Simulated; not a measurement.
Start from this file.

```
Zr N
1.0
     5.26265    0.00000    0.00000
     0.00000    5.26265    0.00000
     0.00000    0.00000    3.31320
Zr N
4 2
Direct
  0.29546 0.29546 0.00000
  0.70454 0.70454 0.00000
  0.79546 0.20454 0.50000
  0.20454 0.79546 0.50000
  0.00000 0.00000 0.00000
  0.50000 0.50000 0.50000
```

Q: Before looking at a picture, describe the arrangement of atoms.

A: Chemical formula Zr$_{2}$N. The symmetry is that of P4_2/mnm (No. 136), on a primitive tetragonal lattice. It has 6 atoms to the cell (4 Zr, 2 N). Each Zr has nine Zr and three N (3.04 to 3.15 Å to Zr, 2.20 to 2.25 Å to N). N is linked to six Zr in an octahedral arrangement at 2.20 to 2.25 Å. Some metal-metal contacts may not be counted. The bonds build a three-dimensional framework.

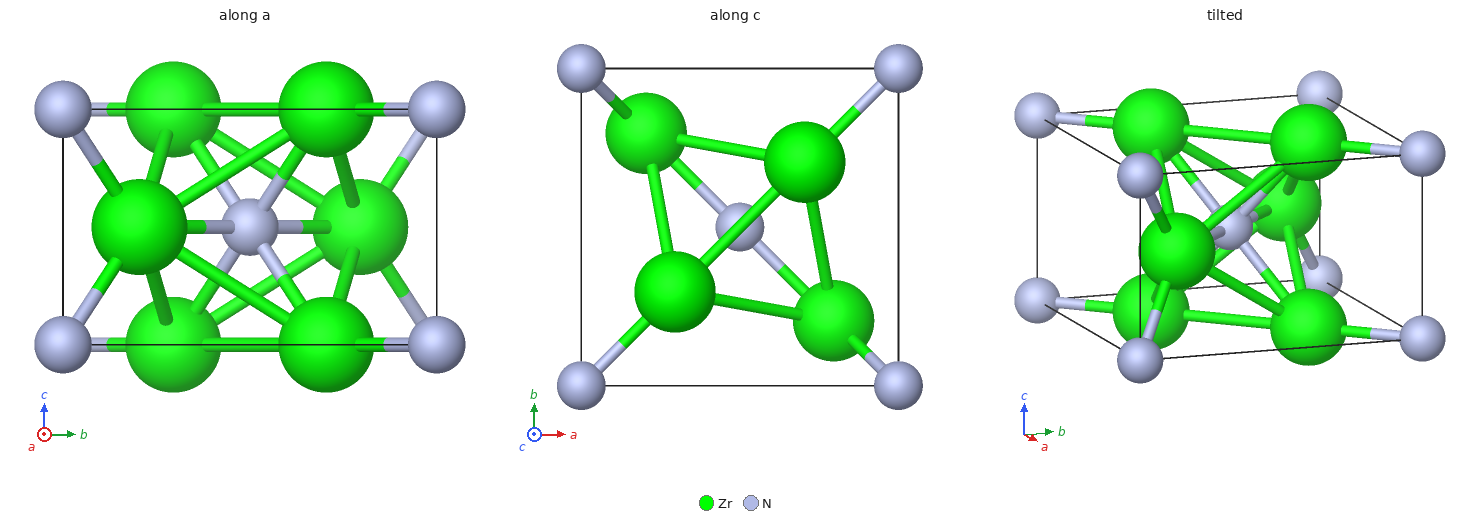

An orthographic ball-and-stick view of the structure, along the a axis, along the c axis and slightly off an axis. The conventional unit cell is outlined; an atom on or near a face, edge or corner is repeated at each equivalent position. Colours: zirconium green, nitrogen light blue.

It goes back to a structure listed in the Materials Project. It was relaxed with DFT PBEsol, scalar-relativistic, plane waves, PAW under a constraint or pressure on the cell, so some stress remains.

At this level of theory the cell isn't at rest (compressed, at 5 GPa), so its distances can differ from those at equilibrium, the more so the softer the solid.

Time and hardware: the PBEsol cell relaxation behind this (6 atoms in its input) took 83 s of wall time on one thread of Arm Neoverse V2, with a peak memory of 0.53 GiB. Launch command: `dft run input.yaml --threads 1 --pin off --max-ram 2560MiB --backend cpu --events-out ev --progress --plain --runs-dir out`. The host was shared, so the time is rough. The program was a development build.
